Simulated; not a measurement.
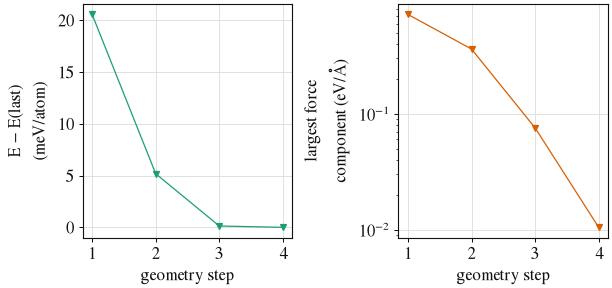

History of a geometry optimisation. Zn16Se8S7 (defect cell, 31 atoms in the cell, total charge +2); the program, DFT PBE, scalar-relativistic, plane waves, PAW; cutoff 420 eV, 3×3×3 k-mesh, Gaussian smearing of 0.01 eV. Only the atoms move.

The optimisation met its thresholds at geometry 4, counting the start as the first. The energy fell by about 21 meV/atom from the first step to the last. The largest force component goes from about 0.72 eV/Å at the start to 0.01 eV/Å at the end.

Cost: the PBE relaxation behind this (31 atoms in its input) needed 3.8 min (wall time) on 4 threads of Arm Neoverse V2, with a peak memory of 3.2 GiB. The host was shared, so the time is rough. The program was a development build.
